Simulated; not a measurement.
# Run report: InP, single-point calculation

System: InP (F-43m, 2 atoms in the cell).
Method: DFT, LDA, all-electron LAPW, scalar-relativistic; levels at fixed fractional wave vectors of a strained or displaced cell, no spin polarisation.

The structure derives from an entry of the Crystallography Open Database. It belongs to a series of runs on one base structure; here: all lengths changed by -0.5 %. Figures and captions count atoms from 1; the log counts them from 0 in places.

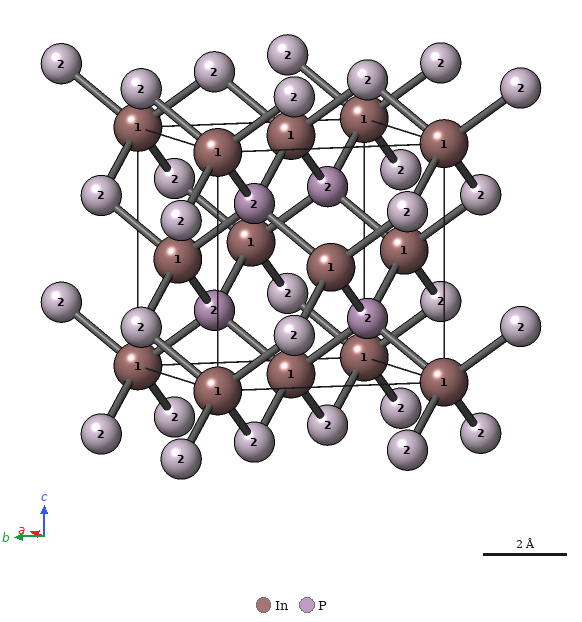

Figure 1. The structure (ball-and-stick view of the cell 4 times as large as that of the calculation, set on its symmetry axes, seen at an oblique angle; neighbours outside the cell are drawn fainter; atoms are numbered from 1 in the order of the input). Near neighbours in the crystal (not all of them lie inside the picture): In has 4 P at 2.51 Å; P has 4 In at 2.51 Å.

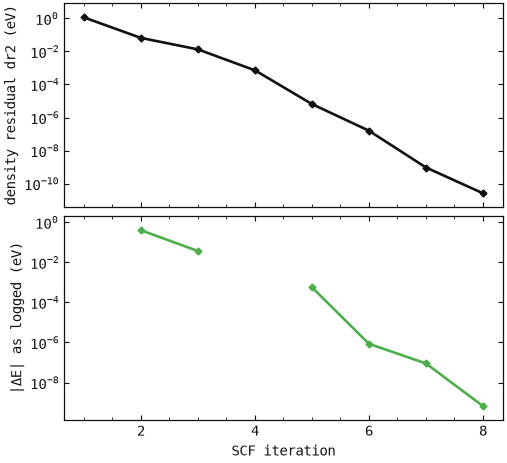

Figure 2. Convergence of the self-consistent field: density residual dr2 and size of the energy change against the SCF iteration. The residual falls at every step.

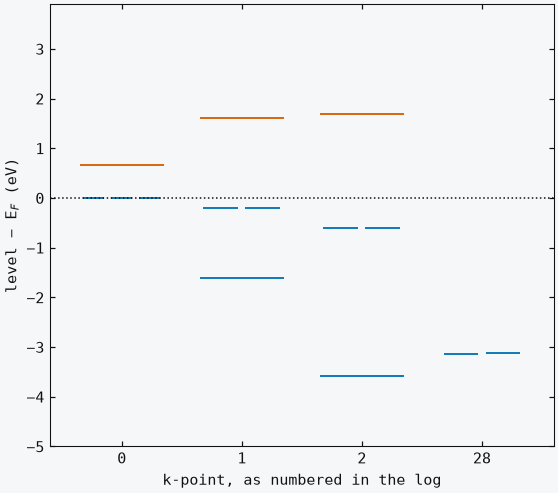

Figure 3. Kohn–Sham levels near the Fermi level (dotted) at the few k-points that the log prints; levels within 0.02 eV of each other stand side by side. Among these points the highest filled and lowest empty levels are 0.65 eV apart, which is the gap on the mesh.

The input that produced these results follows, with the program's output.

The input:
```yaml
crystal:
  lattice:
    - [0.0, 2.8990910914, 2.8990910914]
    - [2.8990910914, 0.0, 2.8990910914]
    - [2.8990910914, 2.8990910914, 0.0]
  atoms:
    - { symbol: In, position: [0.0, 0.0, 0.0] }
    - { symbol: P, position: [0.75, 0.75, 0.75] }
kpoints:
  mp_grid: { grid: [8, 8, 8] }
scf:
  occupations: { method: fixed }
  convergence: { dr2_threshold: 1.0e-10 }
hamiltonian:
  xc: lda
  pseudopotentials: { kind: all_electron, lapw: { basis_error: 0.0005 } }
output:
  forces: true
  stress: true
  eigenstates:
    kpoints:
      - [0.0, 0.0, 0.0]
      - [0.0, -0.5, 0.0]
      - [-0.5, 0.0, 0.0]
      - [0.0, 0.0, -0.5]
      - [-0.5, -0.5, -0.5]
      - [0.5, 0.5, 0.0]
      - [0.5, 0.0, 0.5]
      - [0.0, 0.5, 0.5]
  eigenvalues: true
```

Launch command:
```bash
dft run input.yaml --threads 1 --pin off --max-ram 3072MiB --backend cpu --events-out ev --progress --plain --runs-dir out
```

Log:
```
LAPW: plane waves up to 8.486 Å⁻¹, error target 5.0e-4 eV per atom; small_component_spin mean_spin; P in spheres of 1.102 Å, 13 of its electrons in bands, Dirac shells []; In in spheres of 1.409 Å, 21 of its electrons in bands, Dirac shells [] (how accurate: hamiltonian.pseudopotentials.lapw.basis_error, Limitations)
Engine: dft, aarch64-unknown-linux-gnu
Pseudopotentials: kind: all_electron
Pseudopotential: In, LAPW, valence charge 21, lapw/all_electron/scalar/gaussian/In, Koelling and Harmon's equation, gaussian nucleus
Pseudopotential: P, LAPW, valence charge 13, lapw/all_electron/scalar/gaussian/P, Koelling and Harmon's equation, gaussian nucleus
Functional definition: SPW92
  exchange = slater_x
  correlation = pw_c
davidson cushion auto → on  (no smearing: the cushion is to keep the highest requested band from converging to the state above it; pin scf.eigensolver.cushion to override)
Crystal: 2 atoms, lattice volume = 48.732 Å³
Basis set: ecut = 274.3503278937398 eV, 531 PW (Γ), exchange–correlation at level 2
Bands: 21, of which v1, the nominal top of the filled ones, is band 17 counted from 1 (16 counted from 0)
Symmetry: 24 space group operations
Space group: F-43m (ITA 216), of the structure as read, at distance tolerance 3.7e-5 Å
k-points: 29 of 512 (time reversal used)
Non-local potential: In, projectors of the file, none
Non-local potential: P, projectors of the file, none
Initial density: superposition of atomic densities (chi_scale 0.1, normalization cell, long waves kept (reshape's long-wave potential 0.00 eV rms))
Initial wavefunctions: plane waves of lowest kinetic energy (no species holds an atomic orbital)
Functional: x = slater, c = lda
iter 1 solved again at ethr=3.37e-3 eV; its pass at ethr=1.00e-1 eV (dr2=1.15e0 eV) is discarded
SCF iter   1: F=—  HF=-169185.655438 eV  |F-HF|=—  |Δ(HF+E_count)|=         —  Δρ=3.63e-2  dr2=1.15e0  ethr=3.37e-3  ⟨swp⟩=2.0  Hψ=4170  notcnv=0
preconditioner: auto → none  [insulator: Δε(μ)=1.105 eV  Ē_g=14.323 eV  n_scr=14 (ndim 8)  ℏωp=22.6 eV  f_vac=0.028  ε∞_Penn≈3.5]
iter 2 solved again at ethr=1.94e-4 eV; its pass at ethr=3.37e-3 eV (dr2=6.59e-2 eV) is discarded
SCF iter   2: F=—  HF=-169185.256598 eV  |F-HF|=—  |Δ(HF+E_count)|=   3.99e-1  Δρ=1.23e-2  dr2=6.59e-2  ethr=1.94e-4  ⟨swp⟩=2.0  Hψ=3313  notcnv=0
SCF iter   3: F=—  HF=-169185.219965 eV  |F-HF|=—  |Δ(HF+E_count)|=   3.66e-2  Δρ=5.83e-3  dr2=1.33e-2  ethr=1.94e-4  ⟨swp⟩=2.8  Hψ=1822  notcnv=0
SCF iter   4: F=—  HF=-169185.215975 eV  |F-HF|=—  |Δ(HF+E_count)|=         —  Δρ=1.22e-3  dr2=7.21e-4  ethr=3.90e-5  ⟨swp⟩=2.0  Hψ=1798  notcnv=0
the basis was enlarged: its passes take 159.6 KiB over the memory plan, 1 of 1 planned eigensolver slots
SCF iter   5: F=—  HF=-169185.215408 eV  |F-HF|=—  |Δ(HF+E_count)|=   5.67e-4  Δρ=1.48e-4  dr2=6.53e-6  ethr=2.12e-6  ⟨swp⟩=3.0  Hψ=1849  notcnv=0
SCF iter   6: F=—  HF=-169185.215407 eV  |F-HF|=—  |Δ(HF+E_count)|=   8.59e-7  Δρ=2.25e-5  dr2=1.59e-7  ethr=1.92e-8  ⟨swp⟩=3.0  Hψ=1897  notcnv=0
SCF iter   7: F=—  HF=-169185.215407 eV  |F-HF|=—  |Δ(HF+E_count)|=   8.99e-8  Δρ=1.75e-6  dr2=9.44e-10  ethr=4.67e-10  ⟨swp⟩=3.0  Hψ=1922  notcnv=0
SCF iter   8: F=-169185.215407 eV  HF=-169185.215407 eV  |F-HF|=2.04e-10  |Δ(HF+E_count)|=  6.69e-10  Δρ=2.38e-7  dr2=2.60e-11  ethr=2.78e-12  ⟨swp⟩=3.1  Hψ=1976  notcnv=0
SCF 1 converged in 8 iterations: F = -169185.215407 eV  dr2 = 2.60e-11
NSCF: frozen V_eff on 8 k-points
SCF converged after 8 iterations
Free energy (F): -169185.215407 eV
Harris-Foulkes:  -169185.215407 eV  (|F-HF|=2.04e-10)
Internal energy: -169185.215407 eV  (E = F + TS)
E sigma→0 (E₀):  -169185.215407 eV
Fermi energy:    9.339015 eV
--- Per-component energies (eV) ---
  E_band       = -1573.436407
  E_kinetic    = 177099.906128
  E_xc         = -4812.223279
  E_electrostatic = -341472.898257  (all electrons and nuclei)
  E_smearing   = -0.000000  (= −TS)
  E_closure    = 0.000000  (closes the sum)
  E_atoms      = -169175.566580  (free atoms, spherical and without spin; not in F)
  Σ components = -169185.215407   (vs F -169185.215407, Δ=0.00e0)
  Basis errors (estimates in eV, not in F): energy 2.2e-4 per atom: plane waves 1.9e-4 (1.1e-4 summed), levels above the bands 0.0e0, relativity 3.5e-9, radial functions 2.3e-5, core shells 1.1e-7; eigenvalues (radial functions only) 6.0e-7; not estimated: angular momenta, meshes, grids; target (lapw.basis_error) 5.0e-4; muffin-tin radii P 1.102 Å, In 1.409 Å
--- Forces (eV/Å), atoms counted from 1 ---
  atom   1  In     0.00000000    -0.00000000    -0.00000000
  atom   2  P     -0.00000000     0.00000000     0.00000000
  max |Σ_I F_I| component: 2.31e-17 eV/Å
--- Stress (GPa, compression-positive) ---
        1.085020       0.000000      -0.000000
        0.000000       1.085020       0.000000
       -0.000000       0.000000       1.085020
  P = ⅓ Tr σ = 1.0850 GPa (10.850 kbar)
--- Band table (eV; the first three rows and the last of 29) ---
  k-point 0: bands = ["-157.4157", "-108.7584", "-108.7584", "-108.7584", "-105.3479", "-63.9491", "-63.9491", "-63.9491", "-4.9070", "-4.9070", "-4.9070", "-4.7342", "-4.7342", "-2.4475", "9.3390", "9.3390", "9.3390", "9.9939", "13.2942", "13.2942", "13.2942"]
  k-point 1: bands = ["-157.4157", "-108.7584", "-108.7584", "-108.7584", "-105.3479", "-63.9492", "-63.9491", "-63.9491", "-4.9293", "-4.8985", "-4.8985", "-4.7341", "-4.7341", "-2.2577", "7.7309", "9.1367", "9.1367", "10.9436", "13.4668", "13.5872", "13.5872"]
  k-point 2: bands = ["-157.4157", "-108.7584", "-108.7584", "-108.7584", "-105.3479", "-63.9493", "-63.9492", "-63.9492", "-4.9794", "-4.8806", "-4.8806", "-4.7314", "-4.7314", "-1.7262", "5.7517", "8.7387", "8.7387", "11.0356", "14.0283", "14.0283", "14.5886"]
  k-point 28: bands = ["-157.4157", "-108.7584", "-108.7584", "-108.7584", "-105.3479", "-63.9493", "-63.9493", "-63.9492", "-5.0779", "-4.8396", "-4.7985", "-4.7589", "-4.7175", "0.2208", "3.4750", "6.1967", "6.2146", "13.5214", "13.7326", "14.8219", "15.3818"]
```

Key numbers:

```json
{"quantity": "outcome", "value": "converged"}
{"quantity": "space group (tolerance 0.01 Å)", "value": "F-43m (216)"}
{"quantity": "electrons in bands", "value": "34"}
{"quantity": "free energy", "value": "−169185.2154 eV"}
{"quantity": "Fermi energy", "value": "9.339 eV"}
{"quantity": "gap on the k-point mesh", "value": "0.65 eV"}
{"quantity": "pressure", "value": "1.09 GPa"}
{"quantity": "largest force (length of the vector)", "value": "under 0.001 eV/Å"}
{"quantity": "hardware", "value": "1 thread of Arm Neoverse V2, 256 GiB of memory available, shared host"}
{"quantity": "wall time", "value": "15 s"}
{"quantity": "peak memory", "value": "0.28 GiB"}
```
